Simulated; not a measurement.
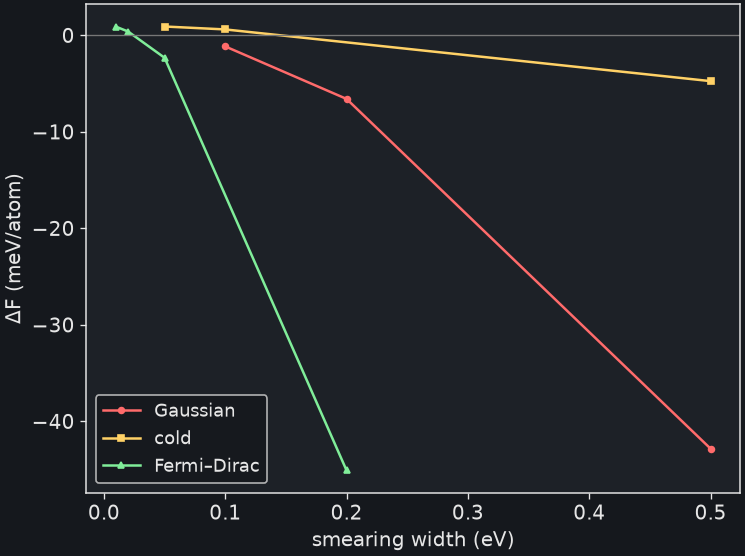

Free energy against smearing width for several smearing schemes.
- system: ZrS (Fm-3m, 2 atoms in the cell)
- method: unnamed code, DFT PBEsol, scalar-relativistic, plane waves, PAW; cutoff 420 eV, 14×14×14 k-mesh
ΔF is counted from the tetrahedron result.

Question: Which schemes tolerate a large width?

Answer: Gaussian smearing: −43 meV/atom at 0.5 eV. Cold smearing: −4.7 meV/atom at 0.5 eV. Fermi–Dirac smearing: −45 meV/atom at 0.2 eV. Plain smearing lowers the free energy by a term of second order in the width; Methfessel–Paxton and cold smearing are built to cancel that term.

Time and hardware: 11 timed runs behind this (PBEsol single point) needed 2.5 to 7.1 s of wall time each (median 5.1 s), on one thread of Intel Xeon 6975P-C (Granite Rapids) or Intel Xeon Platinum 8259CL (Skylake/Cascade Lake). Shared hosts; development build.
